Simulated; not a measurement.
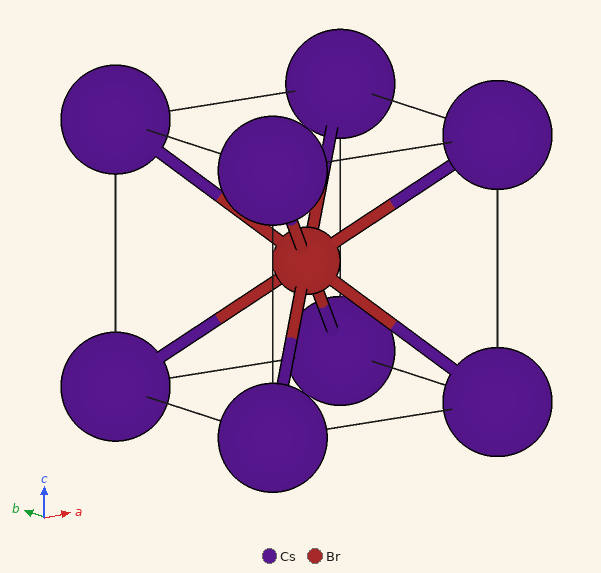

An orthographic ball-and-stick view of the structure, from a general direction. The edges of the conventional unit cell are marked.

CsBr, space group Pm-3m (No. 221), a = 4.25 Å, b = 4.25 Å, c = 4.25 Å, α = 90.00°, β = 90.00°, γ = 90.00°.

All computed values are from DFT, PBEsol, plane waves, PAW. Settings: a basis cut at 420 eV, the zone sampled with 6×6×6 points, Fermi-Dirac smearing of 0.02 eV, no spin polarisation.

Does it come out as a metal, or with a gap?

An insulator at this level, with a gap of 4.44 eV, direct.

Its origin is a structure as deposited in the Crystallography Open Database. The picture shows the end point of a geometry optimisation with DFT, PBEsol, plane waves, PAW.

Run time: the PBEsol relaxation behind this (2 atoms in its input) took 4.1 s of wall time on 2 threads (processor not recorded). The program was a development build.
